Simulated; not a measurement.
```
CELL_PARAMETERS angstrom
4.46742 -0.00003 0.00003
-0.00003 4.46716 -0.00001
0.00003 -0.00001 4.46722
ATOMIC_POSITIONS crystal
Al 0.50000 0.50000 0.50000
Ga 0.00000 0.00001 0.50001
Ga 0.00000 0.50002 0.00000
Ga 0.50000 0.00001 0.00001
N 0.25503 0.25505 0.74497
N 0.25503 0.74499 0.25503
N 0.74498 0.25504 0.25503
N 0.74497 0.74498 0.74498
```

Space group P-43m; a structure from a database of computed crystals, not necessarily the ambient phase; changed on purpose from its base cell (all atoms moved at random, sigma 0.1 A a component; relaxed back).

All numbers below come from DFT PBEsol, scalar-relativistic, plane waves, PAW.

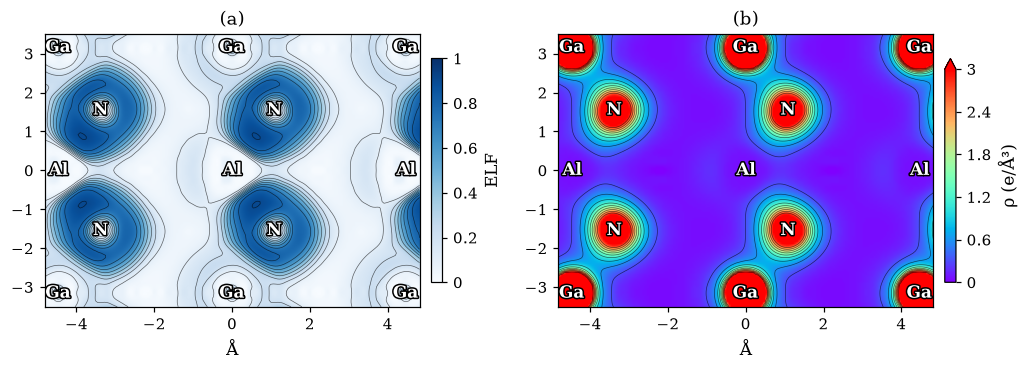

AlGa3N4. (a) electron localisation function; (b) valence charge density (pseudo) on the (101̄) plane of the conventional cell.

Core electrons are frozen (PAW), and the valence fields are smoothed inside the atomic spheres.

### What does the map show?

The plane passes through Al, Ga and N nuclei.
Al–N (1.90 Å): ρ at the midpoint is about 0.69 e/Å³; the ELF peaks at about 0.90 between the atoms: a shared but strongly polarised pair.
Ga–N (1.95 Å): ρ is about 0.74 e/Å³ halfway; the ELF peaks at about 0.85 in the valence shell of N, 0.7 Å from its nucleus, and is about 0.45 at the midpoint.
The density dies away to nearly zero in the voids.
The features right at Ga lie inside the PAW spheres, where the map follows smoothed inner orbitals and isn't to be read closely.

### Does the calculation give a band gap?

It is gapped, with a Kohn–Sham gap of 2.3 eV on the k-point mesh (the band edges may lie off the mesh, which would make the gap smaller).

Run time: the PBEsol cell relaxation behind this (8 atoms in its input) needed 2.3 min of wall time on 2 threads of Arm Neoverse V2, with a peak memory of 0.56 GiB. Command: `dft run input.yaml --threads 2 --pin off --max-ram 5120MiB --backend cpu --events-out ev --progress --plain --runs-dir out`. The host was shared, and the program was a development build.
